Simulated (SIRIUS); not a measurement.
The calculation's input:

```
{
  "control": {
    "processing_unit": "cpu",
    "std_evp_solver_name": "lapack",
    "gen_evp_solver_name": "lapack",
    "verbosity": 2,
    "print_forces": true,
    "ortho_rf": true,
    "use_second_variation": true,
    "rmt_max": 3.0,
    "num_bands_to_print": 24,
    "save_wf": true
  },
  "parameters": {
    "electronic_structure_method": "full_potential_lapwlo",
    "xc_functionals": ["XC_GGA_X_PBE", "XC_GGA_C_PBE"],
    "core_relativity": "dirac",
    "valence_relativity": "iora",
    "num_fv_states": 58,
    "smearing": "fermi_dirac",
    "smearing_width": 0.0018374661,
    "pw_cutoff": 20,
    "gk_cutoff": 3.81,
    "lmax_apw": 11,
    "lmax_rho": 8,
    "lmax_pot": 8,
    "num_mag_dims": 1,
    "auto_rmt": 0,
    "ngridk": [8, 8, 5],
    "shiftk": [0, 0, 0],
    "num_dft_iter": 80,
    "energy_tol": 1e-07,
    "density_tol": 1e-05,
    "use_symmetry": true
  },
  "settings": {"tol_ne": 1e-10},
  "iterative_solver": {"type": "exact"},
  "mixer": {"type": "anderson", "beta": 0.4, "max_history": 8},
  "unit_cell": {
    "lattice_vectors": [[7.3434757203, 0.0, 0.0], [-3.6717378601, 6.3596365258, 0.0], [0.0, 0.0, 10.128932028]],
    "atom_types": ["Co", "Te"],
    "atom_files": {"Co": "Co.json", "Te": "Te.json"},
    "atoms": {
      "Co": [[0.0, 0.0, 0.5, 0.0, 0.0, 2.0], [0.0, 0.0, 0.0, 0.0, 0.0, 2.0]],
      "Te": [[0.6666666667, 0.3333333333, 0.75, 0.0, 0.0, 0.0], [0.3333333333, 0.6666666667, 0.25, 0.0, 0.0, 0.0]]
    }
  }
}
```

Run with:

```sh
OMP_NUM_THREADS=1 sirius.scf --input=sirius_start.json --output=start.json
OMP_NUM_THREADS=1 sirius.scf --input=sirius.json --output=output.json --task=1
```

Below, planes, directions and counts refer to the conventional cell (a = 3.89 Å, b = 3.89 Å, c = 5.36 Å, α = 90.00°, β = 90.00°, γ = 120.00°).

Space group P6₃/mmc; spin-polarised.

These are results of Kohn-Sham DFT of a periodic cell, PBE, all-electron FP-LAPW (SIRIUS 7.12.0), not measurements.

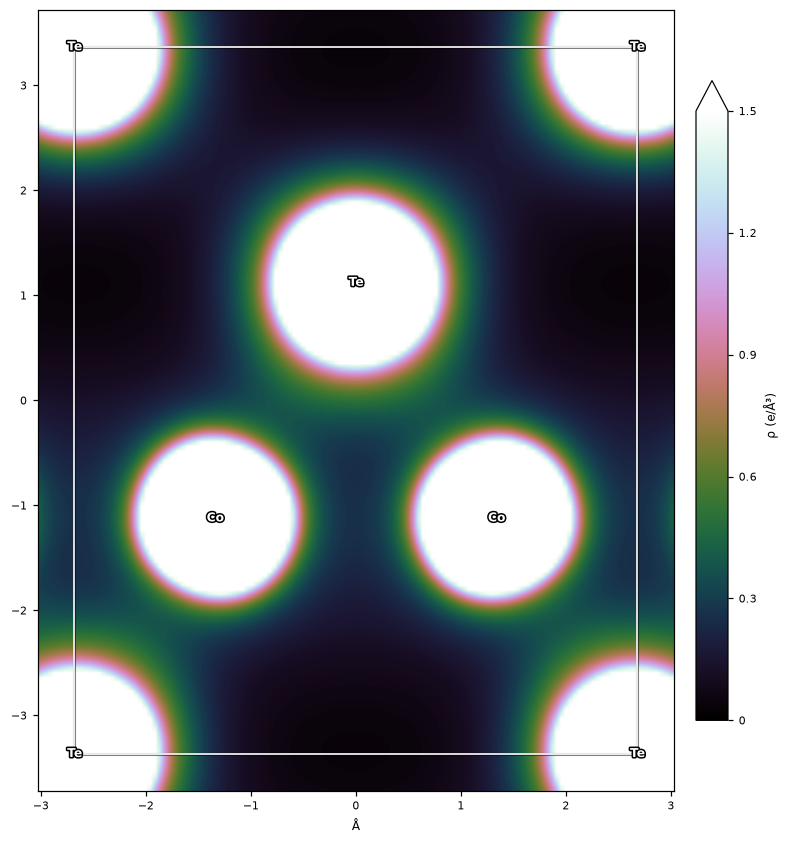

CoTe. Electron density on the (110) plane of the conventional cell.

Question: What do the fields say about this system?

Answer: The section cuts through Te and Co sites. Co–Te (2.61 Å): ρ at the midpoint is about 0.41 e/Å³. Between the atoms the lowest density in this plane is 0.04 e/Å³.

A run of the PBE single point behind this (4 atoms in its input) took 9.9 min of wall time on one thread of Arm Neoverse V1. The host was shared with other jobs.
